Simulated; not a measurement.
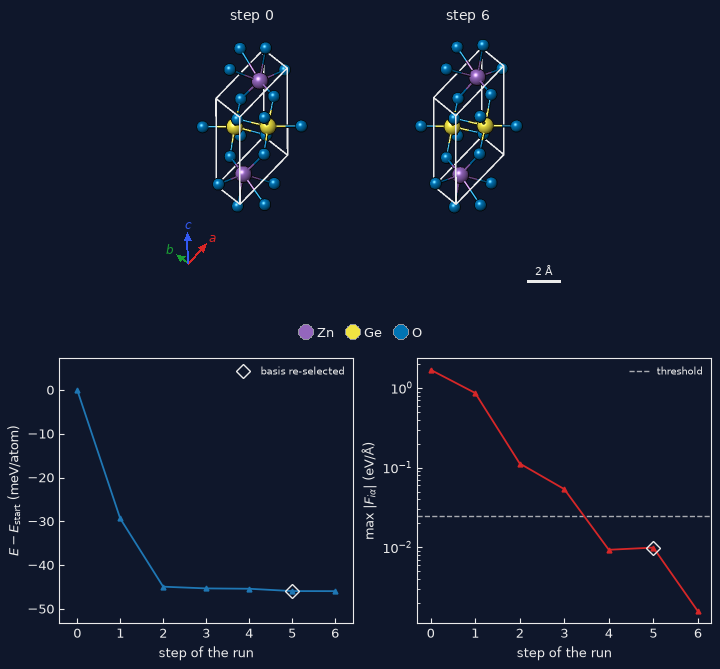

First and last geometry of a relaxation of solid ZnGeO3 (set up in P1) (coarse preliminary run), with the history of the run. A ball-and-stick model of the cell of the calculation, reduced to other axes, seen slightly off an axis. Lengths and directions refer to the drawn axes.

All numbers below come from DFT PBE, scalar-relativistic, plane waves, PAW.

The input:
```yaml
crystal:
  lattice:
    - [-2.589071653, 4.383825175, 0.0895987917]
    - [-5.0838881625, 0.0544182324, 0.0812592292]
    - [-2.6332739269, 1.5320355645, 4.6906024876]
  atoms:
    - { symbol: Zn, position: [0.377510562, 0.3589561029, 0.8830321887] }
    - { symbol: Zn, position: [0.6023084002, 0.6537156462, 0.1271684263] }
    - { symbol: Ge, position: [0.1529197615, 0.1698069156, 0.5176012279] }
    - { symbol: Ge, position: [0.8469110229, 0.8495853465, 0.4630116035] }
    - { symbol: O, position: [0.7963002511, 0.4285218186, 0.7329398116] }
    - { symbol: O, position: [0.4605997416, 0.043269501, 0.7207675174] }
    - { symbol: O, position: [0.0349198392, 0.7776539589, 0.7381691223] }
    - { symbol: O, position: [0.2213220497, 0.5547672316, 0.2723715781] }
    - { symbol: O, position: [0.9556514298, 0.2248872628, 0.2655179133] }
    - { symbol: O, position: [0.5515569421, 0.9388362158, 0.2794206108] }
basis:
  ecutwfc: 420
kpoints:
  mp_grid: { grid: [4, 4, 4] }
hamiltonian:
  xc: pbe
scf:
  occupations: { method: gaussian, width: 0.1 }
  lower_state_search: "off"
output:
  forces: true
  stress: true
  eigenvalues: true
relax:
  adjacent_minimum: "off"
  f_tol: 0.025
  max_steps: 60
  cell: { stress_tol: 0.25 }
```

Command:
```bash
dft run input.yaml --threads 1 --pin off --max-ram 2560MiB --backend cpu --events-out ev --progress --plain --runs-dir out
```

### Read the history and describe the run.

The run was cut off at its time limit before the relaxation converged, so the last structure is only a point on the way. The atom that moves furthest relative to the cell is Zn2 (0.16 Å along [1 1 2]). Largest moves by element: Zn 0.16 Å, O 0.09 Å, Ge 0.07 Å. Cell: a 4.997 → 5.042 Å (+0.9 %), b 5.085 → 5.040 Å (−0.9 %), c 5.413 → 5.514 Å (+1.9 %), α 89.1° → 89.8°, β 62.7° → 62.8°, γ 60.7° → 60.0°. Volume +0.6 %. Among the contacts that change: Zn2–O5 2.510 → 2.361 Å, Zn2–O10 1.869 → 2.015 Å, Ge3–O6 2.037 → 1.901 Å, Ge3–O8 1.859 → 1.958 Å. Bond angles that change, for instance: O6–Zn2–O9 143.5° → 153.0°, O8–Zn2–O10 114.0° → 106.3°, Zn2–O8–Ge4 111.7° → 118.8°. Within 0.06 Å the space group is P1 at the start and R-3 at the end; at a tighter tolerance it can be lower. Over 5 accepted moves (6 points after the start) the energy falls by 46.0 meV per atom. Largest force component: 1.7 eV/Å at the start, 0.0016 eV/Å at the end. The pressure goes from 2.73 to −0.02 GPa. At 1 point the geometry stayed and the basis and grid were re-selected for the new cell (energy shift of 0.5 meV per atom at most each time). The run took 2.8 min on 1 thread of Arm Neoverse V2, on a shared host, peak memory 0.44 GiB.

```
step  E − E(0), meV/atom  largest force component, eV/Å  pressure, GPa  volume, Å³/atom                      note
   0                0.00                         1.6851           2.73           10.258                          
   1              -29.36                         0.8627           0.75           10.329                          
   2              -44.94                         0.1126           0.03           10.339                          
   3              -45.33                         0.0537          -0.06           10.307                          
   4              -45.41                         0.0093           0.02           10.311                          
   5              -45.94                         0.0099           0.10           10.311  same geometry, new basis
   6              -45.96                         0.0016          -0.02           10.320
```
